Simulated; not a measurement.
# ZrO2: the cost of one run

Program: an electronic-structure code. Level of theory: DFT PBE, scalar-relativistic, plane waves, PAW. These are calculated values, not measurements.

2 further runs of the same task are left out: 2 set aside as unsound or not needed.

## 1. The starting structure

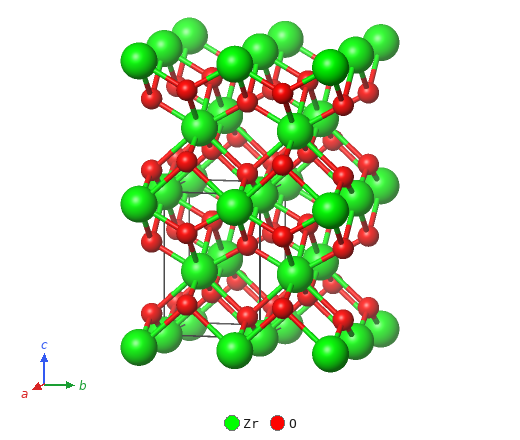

The starting structure, seen slightly off an axis (zirconium green, oxygen red). 2×2×2 cells are drawn. Atoms on the faces are drawn again on the opposite ones.

Coordinates:

```cif
data_structure
_symmetry_space_group_name_H-M 'P 1'
_symmetry_Int_Tables_number 1
_cell_length_a 3.6210
_cell_length_b 3.6210
_cell_length_c 5.2824
_cell_angle_alpha 90.000
_cell_angle_beta 90.000
_cell_angle_gamma 90.000
_cell_volume 69.26
loop_
_atom_site_label
_atom_site_type_symbol
_atom_site_fract_x
_atom_site_fract_y
_atom_site_fract_z
_atom_site_occupancy
Zr1 Zr 0.00000 0.00000 0.00000 1
Zr2 Zr 0.50000 0.50000 0.50000 1
O1 O 0.00000 0.50000 0.30719 1
O2 O 0.00000 0.50000 0.80719 1
O3 O 0.50000 0.00000 0.69281 1
O4 O 0.50000 0.00000 0.19281 1
```

It goes back to an entry of the Materials Project, which need not be the stable form.

It is the result of an earlier relaxation at this level (volume 11.54 Å³/atom; gap on the mesh: 4.06 eV).

## 2. The gap over the whole zone

Input file input.yaml:

```yaml
crystal:
  lattice:
    - [3.6210004929, 0.0, 0.0]
    - [0.0, 3.6210004929, 0.0]
    - [0.0, 0.0, 5.2824377813]
  atoms:
    - { symbol: Zr, position: [0.0, 0.0, 0.0] }
    - { symbol: Zr, position: [0.5, 0.5, 0.5] }
    - { symbol: O, position: [0.0, 0.5, 0.3071893779] }
    - { symbol: O, position: [0.0, 0.5, 0.8071893779] }
    - { symbol: O, position: [0.5, 0.0, 0.6928106221] }
    - { symbol: O, position: [0.5, 0.0, 0.1928106221] }
basis:
  ecutwfc: 420
kpoints:
  mp_grid: { grid: [6, 6, 6] }
  band_path: { path: [VBM, CBM], npoints: 2 }
hamiltonian:
  xc: pbe
scf:
  occupations: { method: gaussian, width: 0.02 }
output:
  forces: true
  stress: true
  eigenvalues: true
checkpoint:
  read: start.run
  write: ck
  compress: false
  write_wavefunctions: false
  write_every: 100000
```

On the command line:

```bash
$ dft run input.yaml --threads 1 --pin off --max-ram 2560MiB --backend cpu --events-out ev --progress --plain --runs-dir out
```

What time and memory should one allow on 1 thread of AMD EPYC 7R43 (Zen 3), shared host?

About 17 s, with a peak of 0.41 GiB.
